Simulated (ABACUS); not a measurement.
**A series of single points on PbF₂**

System: PbF₂ (Fm-3m, 3 atoms in the cell).
Method: Kohn-Sham DFT of a periodic cell, PBE, PseudoDojo NC SR 0.4.1 PBE standard, no spin polarisation (ABACUS 3.10.1).

The 7 runs differ only in the geometry, by an even scaling of the cell at fixed fractional positions. The structure derives from an entry of the Crystallography Open Database.

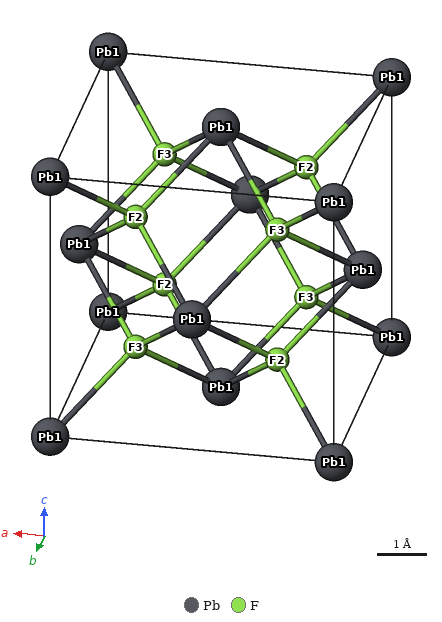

Figure 1. The structure of run 4 (ball-and-stick view of the cell 4 times as large as that of the calculation, set on its symmetry axes, seen at an oblique angle; atoms are numbered from 1 in the order of the input).

## Input of run 4
```
INPUT_PARAMETERS
suffix              PbF2
calculation         scf
basis_type          lcao
pseudo_dir          ./
orbital_dir         ./
symmetry            1
dft_functional      pbe
ecutwfc             100
pseudo_rcut         10
nspin               1
nbands              18
ks_solver           genelpa
smearing_method     fd
smearing_sigma      0.00367493
scf_thr             1e-07
scf_nmax            100
mixing_type         broyden
mixing_beta         0.7
cal_force           1
cal_stress          1
out_mul             1
```

## File STRU of run 4
```
ATOMIC_SPECIES
Pb 207.2000 Pb.upf
F 18.9984 F.upf

NUMERICAL_ORBITAL
Pb_confined-atom_8au_2s2p2d.orb
F_confined-atom_6au_2s2p1d.orb

LATTICE_CONSTANT
1.8897261246

LATTICE_VECTORS
0.0000000000 2.9636600000 2.9636600000
2.9636600000 0.0000000000 2.9636600000
2.9636600000 2.9636600000 0.0000000000

ATOMIC_POSITIONS
Direct

Pb
0.0
1
0.0000000000 0.0000000000 0.0000000000 1 1 1

F
0.0
2
0.7500000000 0.7500000000 0.7500000000 1 1 1
0.2500000000 0.2500000000 0.2500000000 1 1 1
```

## File KPT of run 4
```
K_POINTS
0
Gamma
8 8 8 0 0 0
```

Command:
```bash
OMP_NUM_THREADS=1 mpirun -np 4 abacus > log
```

Lattice vectors (Å) and fractional positions of run 4:
```
   0.000000    2.963660    2.963660
   2.963660    0.000000    2.963660
   2.963660    2.963660    0.000000
Pb  0.000000  0.000000  0.000000
F   0.750000  0.750000  0.750000
F   0.250000  0.250000  0.250000
```

Run 3 differs from it as follows:
```diff
-0.0000000000 2.9636600000 2.9636600000
-2.9636600000 0.0000000000 2.9636600000
-2.9636600000 2.9636600000 0.0000000000
+0.0000000000 2.9437690651 2.9437690651
+2.9437690651 0.0000000000 2.9437690651
+2.9437690651 2.9437690651 0.0000000000
```

## Results, with one run withheld

| run | volume per atom (Å³) | free energy per atom, from the lowest run given (meV) | pressure (GPa) | gap on the mesh (eV) |
| --- | --- | --- | --- | --- |
| 1 | 16.313 | 58.84 | 10.27 | 4.37 |
| 2 | 16.660 | 39.07 | 8.05 | 4.37 |
| 3 | 17.007 | ? | ? | ? |
| 4 | 17.354 | 12.74 | 4.25 | 4.38 |
| 5 | 17.701 | 5.27 | 2.65 | 4.38 |
| 6 | 18.048 | 1.11 | 1.20 | 4.37 |
| 7 | 18.395 | 0.00 | −0.10 | 4.36 |

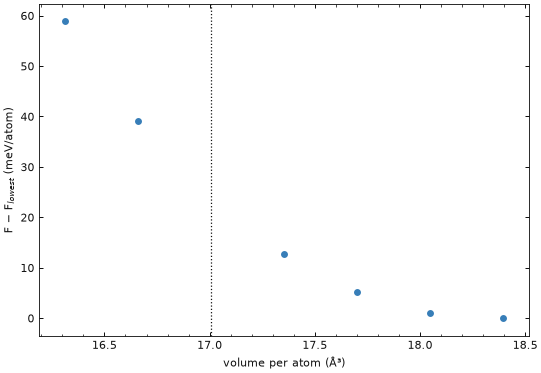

Figure 2. Free energy per atom of the runs given; the dotted line marks run 3.

What should run 3 give?

A cubic polynomial in V^(−2/3) (the Birch–Murnaghan form), fitted to the 6 runs given, misses them by at most 0.02 meV per atom. With x = V^(−2/3) − 0.14901 Å⁻², it reads F = 11.912 + 4492.3 x + 4.2568e+05 x² + 5.4424e+05 x³ (meV per atom). At run 3 it gives 23.86 meV per atom, and the run itself gives 23.83. The slope of the fit gives a pressure −dF/dV of 6.05 GPa there, and the run prints 6.05 GPa. The fit has its minimum at 18.362 Å³ per atom, where V d²F/dV² gives 66.8 GPa: the bulk modulus at this level, since symmetry fixes the shape and the positions.

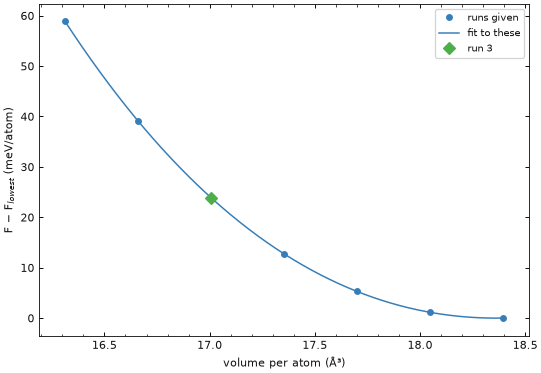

Figure 3. The fit and the withheld run.

## Some lines of the output (run 3)
```
[...]
 E_Fermi        0.6560822025         8.9264563105
 E_Fermi        0.6272468552         8.5341312828
 E_Fermi        0.6442140891         8.7649823436
 E_Fermi        0.6409160508         8.7201102302
 E_Fermi        0.6426303531         8.7434345098
 E_Fermi        0.6437002048         8.7579905893
 E_Fermi        0.6438393418         8.7598836457
 E_Fermi        0.6438401371         8.7598944658
 E_KS(sigma->0) -239.5441055989      -3259.1647584583
 E_Fermi        0.6438386561         8.7598743156
 final etot is -3259.1647585 eV
 EFERMI = 8.7598743156 eV
 TOTAL-PRESSURE: 60.513710 KBAR
 !FINAL_ETOT_IS -3259.1647584583070056 eV
```

Notes: Points of doubt noted for this run: home made orbitals. Spin–orbit coupling is left out, which matters for Pb.

Wall-clock times with 3 atoms in the input: PBE equation of state (6 runs), 4.8 to 6.3 s each; PBE single point, 6.2 s. They ran on 4 MPI ranks of AMD EPYC 7B13 (Zen 3). The times give a sense of scale, and aren't a controlled comparison. The hosts were shared with other jobs.
